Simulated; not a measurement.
Run report: Cu, geometry relaxation (part 2 of 2)

Continued. System: Cu (slab, 13 atoms in the cell). Method: DFT LDA, scalar-relativistic, plane waves, PAW, PAW set soft_1, no spin polarisation; cutoff 420 eV, 6×6×1 k-mesh, Gaussian smearing of 0.1 eV. The structure derives from an entry of the Crystallography Open Database. The input holds or restrains some coordinates.

Geometry of the input (Å; fractional positions):
```
4.9752  0.0000  0.0000
0.0000  4.9752  0.0000
0.0000  0.0000  18.9179
Cu 0.2500  0.2500  0.2114
Cu 0.2500  0.7500  0.2114
Cu 0.7500  0.2500  0.2114
Cu 0.7500  0.7500  0.2114
Cu 0.0000  0.0000  0.3018
Cu 0.0000  0.5000  0.3018
Cu 0.5000  0.0000  0.3018
Cu 0.5000  0.5000  0.3018
Cu 0.2500  0.2500  0.3921
Cu 0.2500  0.7500  0.3921
Cu 0.7500  0.2500  0.3921
Cu 0.7500  0.7500  0.3921
Cu 0.4167  0.5000  0.4809
```

### Output, continued
```
  k-point 0: bands = ["-109.9186", "-109.8964", "-109.8894", "-109.8128", "-109.5506", "-109.5434", "-109.4157", "-109.4085", "-109.3587", "-109.3515", "-109.3496", "-109.3424", "-108.8162", "-67.7686", "-67.7665", "-67.7390", "-67.7381", "-67.7335", "-67.7184", "-67.7089", "-67.6810", "-67.6781", "-67.6277", "-67.6275", "-67.6171", "-67.4417", "-67.4057", "-67.3762", "-67.3537", "-67.3391", "-67.3070", "-67.2921", "-67.2392", "-67.2375", "-67.2342", "-67.2300", "-67.2272", "-67.2250", "-67.2137", "-67.2021", "-67.1967", "-67.1580", "-67.1555", "-67.1529", "-67.1457", "-67.1449", "-67.1395", "-67.1348", "-67.1297", "-66.7213", "-66.6472", "-66.5944", "-7.0210", "-4.4658", "-3.3198", "-3.3059", "-3.1551", "-3.0325", "-2.9681", "-2.9534", "-2.6288", "-2.5463", "-2.4485", "-2.4437", "-2.3308", "-2.3141", "-1.9948", "-1.6827", "-1.4759", "-1.3853", "-1.3812", "-1.3492", "-1.3033", "-1.2208", "-1.1789", "-1.1369", "-1.1260", "-1.0324", "-1.0206", "-0.9435", "-0.9397", "-0.9310", "-0.9252", "-0.8976", "-0.8754", "-0.8731", "-0.5814", "-0.5567", "-0.4820", "-0.3272", "-0.2592", "-0.2243", "-0.1243", "-0.1111", "-0.0901", "0.0513", "0.0625", "0.1553", "0.1686", "0.2013", "0.2326", "0.2764", "0.3229", "0.3577", "0.3842", "0.3932", "0.3993", "0.4303", "0.4608", "0.5089", "0.5093", "0.5504", "0.5587", "0.5691", "0.6107", "0.6438", "0.6920", "0.8224", "0.8989", "1.0023", "1.8000", "1.9186", "1.9220", "1.9926", "2.0398", "2.1261", "2.5752", "4.6123", "4.6853", "4.8363", "5.0486", "5.0854", "5.8993", "5.9223", "6.7684", "7.0512", "7.9647", "8.2822", "8.3114", "8.6640", "8.8235", "9.4730", "9.5574", "9.7783", "10.1676", "10.2291", "10.4105", "10.4600", "11.4072"]
  k-point 1: bands = ["-109.9184", "-109.8964", "-109.8896", "-109.8128", "-109.5501", "-109.5439", "-109.4152", "-109.4090", "-109.3582", "-109.3520", "-109.3491", "-109.3428", "-108.8162", "-67.7684", "-67.7615", "-67.7387", "-67.7342", "-67.7336", "-67.7182", "-67.7092", "-67.6832", "-67.6809", "-67.6316", "-67.6277", "-67.6172", "-67.4383", "-67.4072", "-67.3746", "-67.3548", "-67.3379", "-67.3105", "-67.2871", "-67.2384", "-67.2354", "-67.2349", "-67.2277", "-67.2268", "-67.2201", "-67.2185", "-67.2017", "-67.1970", "-67.1628", "-67.1562", "-67.1551", "-67.1474", "-67.1453", "-67.1400", "-67.1344", "-67.1300", "-66.7212", "-66.6472", "-66.5944", "-6.8479", "-4.3191", "-3.6936", "-3.1930", "-3.0580", "-2.9775", "-2.9518", "-2.8886", "-2.5894", "-2.5008", "-2.4372", "-2.3909", "-2.3186", "-2.2766", "-1.9309", "-1.6675", "-1.5217", "-1.5008", "-1.4266", "-1.3946", "-1.3589", "-1.3171", "-1.1769", "-1.1464", "-1.0781", "-1.0221", "-0.9946", "-0.9647", "-0.9301", "-0.9229", "-0.8801", "-0.8598", "-0.8280", "-0.7760", "-0.6268", "-0.5673", "-0.5446", "-0.3763", "-0.2289", "-0.2256", "-0.1905", "-0.1570", "-0.1203", "-0.0647", "0.0598", "0.0897", "0.1094", "0.1422", "0.1706", "0.2055", "0.2705", "0.2907", "0.3305", "0.3779", "0.4081", "0.4259", "0.4470", "0.4644", "0.4937", "0.5283", "0.5457", "0.5634", "0.5903", "0.6391", "0.7130", "0.7300", "0.8237", "0.8867", "0.9270", "1.3477", "2.1113", "2.1895", "2.3869", "2.8182", "3.4084", "4.4853", "4.5200", "4.8142", "4.9903", "5.2091", "6.0678", "6.1363", "6.9338", "7.2121", "7.4890", "7.6708", "8.0943", "8.4845", "8.9901", "9.5815", "9.6404", "9.8955", "10.0934", "10.3662", "10.5422", "11.0066", "11.1614"]
  k-point 2: bands = ["-109.9182", "-109.8963", "-109.8898", "-109.8129", "-109.5488", "-109.5452", "-109.4139", "-109.4103", "-109.3569", "-109.3533", "-109.3478", "-109.3442", "-108.8162", "-67.7680", "-67.7486", "-67.7381", "-67.7340", "-67.7252", "-67.7178", "-67.7097", "-67.6964", "-67.6808", "-67.6407", "-67.6279", "-67.6172", "-67.4301", "-67.4115", "-67.3702", "-67.3583", "-67.3344", "-67.3188", "-67.2732", "-67.2390", "-67.2369", "-67.2326", "-67.2297", "-67.2289", "-67.2144", "-67.2064", "-67.2007", "-67.1977", "-67.1765", "-67.1686", "-67.1540", "-67.1504", "-67.1442", "-67.1412", "-67.1335", "-67.1309", "-66.7212", "-66.6473", "-66.5944", "-6.3420", "-4.5862", "-3.9122", "-3.0604", "-2.8838", "-2.8060", "-2.7761", "-2.6985", "-2.5081", "-2.4388", "-2.3774", "-2.3393", "-2.3149", "-2.2203", "-1.8235", "-1.7654", "-1.6889", "-1.6195", "-1.5648", "-1.5173", "-1.4070", "-1.2442", "-1.1891", "-1.0885", "-1.0436", "-1.0067", "-0.9906", "-0.9482", "-0.8899", "-0.8760", "-0.8481", "-0.8327", "-0.8195", "-0.6664", "-0.6429", "-0.5696", "-0.5313", "-0.4761", "-0.4445", "-0.4021", "-0.3094", "-0.2353", "-0.2224", "-0.2021", "-0.0603", "-0.0366", "-0.0190", "0.0277", "0.0946", "0.1029", "0.1484", "0.1849", "0.2045", "0.2274", "0.2573", "0.3024", "0.3258", "0.3790", "0.4413", "0.4644", "0.4922", "0.5178", "0.5475", "0.5671", "0.5788", "0.6450", "0.6981", "0.7305", "0.8041", "1.3876", "2.5521", "2.5820", "2.9500", "3.4028", "3.6467", "3.7967", "3.8899", "5.2288", "5.2586", "5.9039", "6.2321", "6.4417", "6.6453", "6.9191", "7.4569", "7.7211", "8.3029", "8.5265", "8.9329", "9.2050", "9.4405", "9.8089", "9.8288", "10.0841", "10.3818", "10.5052", "10.8256"]
  k-point 15: bands = ["-109.9174", "-109.8969", "-109.8898", "-109.8132", "-109.5470", "-109.5469", "-109.4122", "-109.4122", "-109.3534", "-109.3534", "-109.3477", "-109.3477", "-108.8162", "-67.7422", "-67.7374", "-67.7311", "-67.7210", "-67.7208", "-67.7152", "-67.7099", "-67.7091", "-67.7062", "-67.6474", "-67.6463", "-67.6175", "-67.4208", "-67.4142", "-67.3558", "-67.3553", "-67.3283", "-67.3263", "-67.2562", "-67.2559", "-67.2447", "-67.2445", "-67.1998", "-67.1998", "-67.1985", "-67.1983", "-67.1939", "-67.1937", "-67.1891", "-67.1891", "-67.1845", "-67.1844", "-67.1420", "-67.1418", "-67.1330", "-67.1330", "-66.7211", "-66.6473", "-66.5944", "-4.3571", "-4.2451", "-4.2350", "-4.2236", "-2.7476", "-2.4629", "-2.4532", "-2.4250", "-2.1191", "-2.0539", "-2.0467", "-2.0422", "-1.8710", "-1.8611", "-1.8545", "-1.8524", "-1.7643", "-1.7572", "-1.7560", "-1.7424", "-1.7219", "-1.3965", "-1.2872", "-1.2217", "-1.2011", "-1.1700", "-1.1598", "-1.1539", "-1.0849", "-1.0525", "-0.8301", "-0.6791", "-0.6149", "-0.5653", "-0.5386", "-0.5082", "-0.4938", "-0.4752", "-0.4710", "-0.4687", "-0.4685", "-0.3902", "-0.2697", "-0.2452", "-0.2269", "-0.2105", "-0.2053", "-0.1789", "-0.1538", "-0.1427", "-0.0719", "-0.0709", "-0.0613", "-0.0565", "-0.0557", "-0.0443", "0.0740", "0.1247", "0.1625", "0.1812", "0.3606", "0.3787", "0.4582", "0.4708", "0.5050", "0.5333", "0.6176", "0.6953", "0.7029", "1.1427", "1.4943", "1.5142", "1.5834", "2.9847", "3.8635", "3.8949", "4.3865", "5.2686", "6.4748", "6.4859", "7.1045", "7.6734", "8.7577", "8.7793", "9.0458", "9.5920", "9.5939", "9.6618", "9.6646", "9.7571", "9.9827", "10.0636", "10.0678", "10.1273", "10.1393", "10.1572", "10.3249"]
--- Relaxed structure (3 steps of the walk, 3 accepted, 0 SCFs on fresh bases) ---
  F+E_penalty+E_count = -85217.12012817 eV   max|allowed force component| = 9.896e-4 eV/Å
  atoms:
    - { symbol: Cu, position: [0.24999999999999997, 0.24999999999999997, 0.2114401217] }
    - { symbol: Cu, position: [0.24999999999999997, 0.75, 0.2114401217] }
    - { symbol: Cu, position: [0.75, 0.24999999999999997, 0.2114401217] }
    - { symbol: Cu, position: [0.75, 0.75, 0.2114401217] }
    - { symbol: Cu, position: [0.0, 0.0, 0.3017752139] }
    - { symbol: Cu, position: [0.0, 0.49999999999999994, 0.3017752139] }
    - { symbol: Cu, position: [0.49999999999999994, 0.0, 0.3017752139] }
    - { symbol: Cu, position: [0.49999999999999994, 0.49999999999999994, 0.3017752139] }
    - { symbol: Cu, position: [0.24999999999999997, 0.24999999999999997, 0.39210965019999994] }
    - { symbol: Cu, position: [0.24999999999999997, 0.75, 0.39210965019999994] }
    - { symbol: Cu, position: [0.75, 0.24999999999999997, 0.39210965019999994] }
    - { symbol: Cu, position: [0.75, 0.75, 0.39210965019999994] }
    - { symbol: Cu, position: [0.41666666669999997, 0.49999999999999994, 0.48051590734546845] }
```

### Trajectory as extended XYZ (Å, eV, eV/Å), 3 frames, from step=1 to step=3
```
13
Lattice="4.9752 0.0000 0.0000 0.0000 4.9752 0.0000 0.0000 0.0000 18.9179" Properties=species:S:1:pos:R:3:forces:R:3 step=1 energy=-85217.11988
Cu    1.2438    1.2438    4.0000    0.0381   0.0459   0.0053
Cu    1.2438    3.7314    4.0000    0.0381  -0.0459   0.0053
Cu    3.7314    1.2438    4.0000   -0.0390   0.0433  -0.0115
Cu    3.7314    3.7314    4.0000   -0.0390  -0.0433  -0.0115
Cu    0.0000    0.0000    5.7089    0.0338   0.0000   0.0374
Cu    0.0000    2.4876    5.7089   -0.0305   0.0000  -0.1923
Cu    2.4876    0.0000    5.7089   -0.0329   0.0000  -0.1712
Cu    2.4876    2.4876    5.7089    0.0317   0.0000  -0.2893
Cu    1.2438    1.2438    7.4179   -0.2597  -0.3815  -0.1257
Cu    1.2438    3.7314    7.4179   -0.2597   0.3815  -0.1257
Cu    3.7314    1.2438    7.4179   -0.1865   0.1572   0.4718
Cu    3.7314    3.7314    7.4179   -0.1865  -0.1572   0.4718
Cu    2.0730    2.4876    9.0979    0.8918   0.0000  -0.0655
13
Lattice="4.9752 0.0000 0.0000 0.0000 4.9752 0.0000 0.0000 0.0000 18.9179" Properties=species:S:1:pos:R:3:forces:R:3 step=2 energy=-85217.12004
Cu    1.2438    1.2438    4.0000    0.0381   0.0459   0.0054
Cu    1.2438    3.7314    4.0000    0.0381  -0.0459   0.0054
Cu    3.7314    1.2438    4.0000   -0.0390   0.0433  -0.0113
Cu    3.7314    3.7314    4.0000   -0.0390  -0.0433  -0.0113
Cu    0.0000    0.0000    5.7089    0.0337   0.0000   0.0370
Cu    0.0000    2.4876    5.7089   -0.0305   0.0000  -0.1926
Cu    2.4876    0.0000    5.7089   -0.0328   0.0000  -0.1715
Cu    2.4876    2.4876    5.7089    0.0318   0.0000  -0.2896
Cu    1.2438    1.2438    7.4179   -0.2661  -0.3911  -0.1374
Cu    1.2438    3.7314    7.4179   -0.2661   0.3911  -0.1374
Cu    3.7314    1.2438    7.4179   -0.1857   0.1567   0.4710
Cu    3.7314    3.7314    7.4179   -0.1857  -0.1567   0.4710
Cu    2.0730    2.4876    9.0948    0.9031   0.0000  -0.0384
13
Lattice="4.9752 0.0000 0.0000 0.0000 4.9752 0.0000 0.0000 0.0000 18.9179" Properties=species:S:1:pos:R:3:forces:R:3 step=3 energy=-85217.12013
Cu    1.2438    1.2438    4.0000    0.0381   0.0458   0.0056
Cu    1.2438    3.7314    4.0000    0.0381  -0.0458   0.0056
Cu    3.7314    1.2438    4.0000   -0.0390   0.0432  -0.0111
Cu    3.7314    3.7314    4.0000   -0.0390  -0.0432  -0.0111
Cu    0.0000    0.0000    5.7089    0.0335   0.0000   0.0364
Cu    0.0000    2.4876    5.7089   -0.0306   0.0000  -0.1931
Cu    2.4876    0.0000    5.7089   -0.0327   0.0000  -0.1720
Cu    2.4876    2.4876    5.7089    0.0319   0.0000  -0.2899
Cu    1.2438    1.2438    7.4179   -0.2755  -0.4050  -0.1542
Cu    1.2438    3.7314    7.4179   -0.2755   0.4050  -0.1542
Cu    3.7314    1.2438    7.4179   -0.1844   0.1558   0.4696
Cu    3.7314    3.7314    7.4179   -0.1844  -0.1558   0.4696
Cu    2.0730    2.4876    9.0903    0.9193   0.0000  -0.0010
```

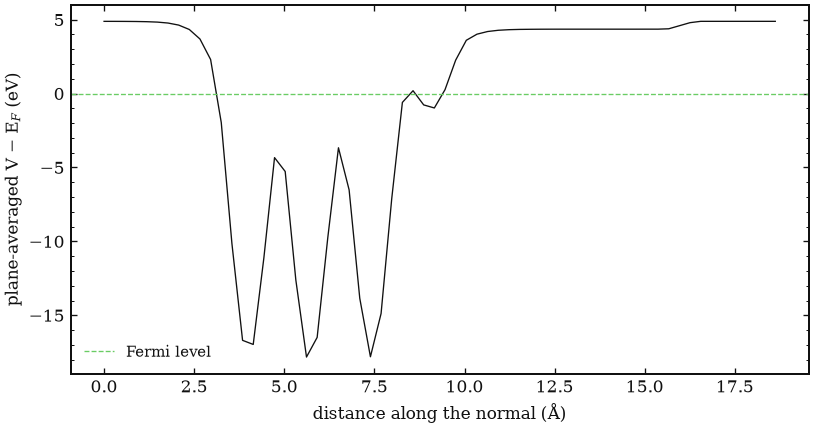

Figure 1. Plane average of the electrostatic potential energy of an electron across the cell, from the Fermi level. The vacuum level lies 4.36 eV above the Fermi level on the upper side and 4.89 eV on the lower.

Time and hardware: the LDA relaxation behind this (13 atoms in its input) needed 3.1 min (wall time) on 4 threads of Arm Neoverse N1, with a peak memory of 1.9 GiB. The command was `dft run input.yaml --threads 4 --pin off --max-ram 12288MiB --backend cpu --events-out ev --progress --plain --runs-dir out`. The host was shared, so the time is rough. The program was a development build.
